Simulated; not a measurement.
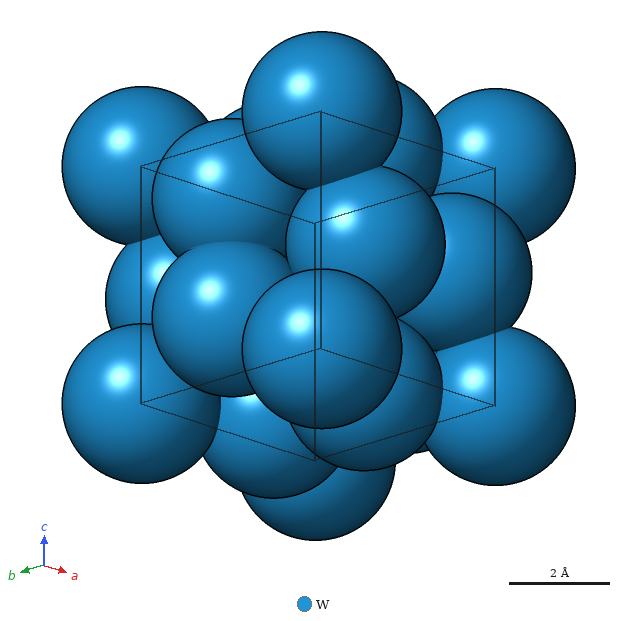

Crystal structure, space-filling style, seen from a general direction. One simulation cell is framed, with atoms on its boundary repeated.

Input used:
```yaml
crystal:
  lattice:
    - [5.0320434147, 0.0, 0.0]
    - [0.0, 5.0320434147, 0.0]
    - [0.0, 0.0, 5.0320434147]
  atoms:
    - { symbol: W, position: [0.0, 0.0, 0.0] }
    - { symbol: W, position: [0.5, 0.5, 0.5] }
    - { symbol: W, position: [0.0, 0.5, 0.25] }
    - { symbol: W, position: [0.0, 0.5, 0.75] }
    - { symbol: W, position: [0.25, 0.0, 0.5] }
    - { symbol: W, position: [0.75, 0.0, 0.5] }
    - { symbol: W, position: [0.5, 0.75, 0.0] }
    - { symbol: W, position: [0.5, 0.25, 0.0] }
basis:
  ecutwfc: 420
kpoints:
  mp_grid: { grid: [8, 8, 8] }
hamiltonian:
  xc: pbesol
scf:
  occupations: { method: gaussian, width: 0.15 }
output:
  forces: true
  stress: true
  eigenvalues: true
```
Run as:
```sh
dft run input.yaml --threads 2 --pin off --max-ram 5120MiB --backend cpu --events-out ev --progress --plain --runs-dir out
```

The numbers come from DFT PBEsol, scalar-relativistic, plane waves, PAW, using E_cut = 420 eV, an 8×8×8 mesh of k-points, Gaussian smearing of 0.15 eV, no spin polarisation.

Classify it as metallic or gapped, with the value.

Answer. No gap: in this calculation bands cross the Fermi level.

How far is the cell from zero pressure?

Answer. The computed pressure is 0.0 GPa, close to zero.

The cell started as a structure as deposited in the Crystallography Open Database. Earlier steps of the study may have refined or changed the cell and positions. It went into a calculation with the program.

Timing: a run of the PBEsol single point behind this (8 atoms in its input) needed 14 s (wall time) on 2 threads of Intel Xeon at 2.5 GHz (Skylake/Cascade Lake), with a peak memory of 0.56 GiB. The host was shared with other jobs. The program was a development build.
